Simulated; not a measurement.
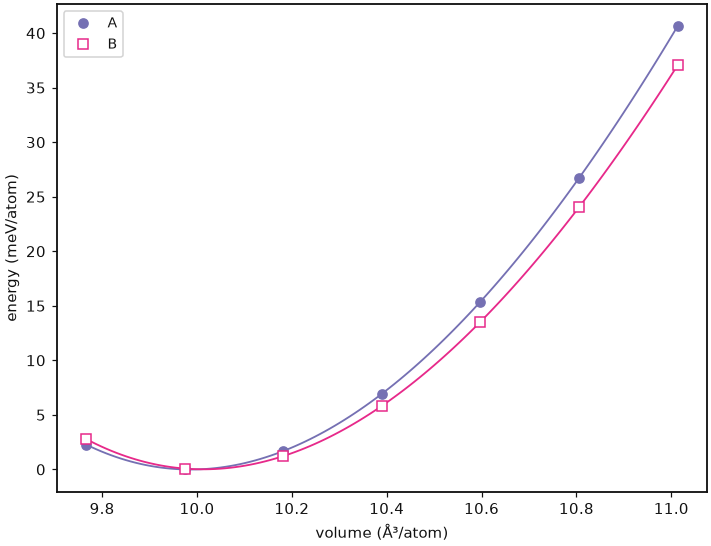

The figure compares two calculations of the energy against volume, each curve from its own zero. The first is for MgO₂, space group R-3m (No. 166).

The cell holds 3 atoms.

Calculation: all-electron LAPW DFT, no spin polarisation; energies at scaled volumes of the given cell, shape and fractions fixed, counted from the fit's minimum, third-order Birch-Murnaghan fit. Level: r2SCAN.

- k mesh: 10×10×10
- occupations: Fermi–Dirac
- smearing width: 0.05 eV
- potentials: all electron LAPW, scalar relativistic
- program settings: basis error eV/atom 0.002

In the second, the level changes from r2SCAN to PBEsol.

### Which of A and B is the second calculation, and what did the change do?

B. The equilibrium volume hardly changes (9.99 and 10.01 Å³/atom) and the bulk modulus falls from 146 to 140 GPa (−4.1 %).

For both, limits of the calculation: the atomic fractions, and in a volume scan the shape, are frozen while scaling, which makes layered, chain and framework solids too stiff.

V0 and the bulk modulus come from third-order Birch–Murnaghan fits.

Wall-clock times with 3 atoms in the input: PBEsol equation of state, 2.3 min; r2SCAN equation of state, 2.6 min. They ran on 2 threads of Arm Neoverse V1. Each time covers all that its run computed. The hosts were shared, and the program was a development build.
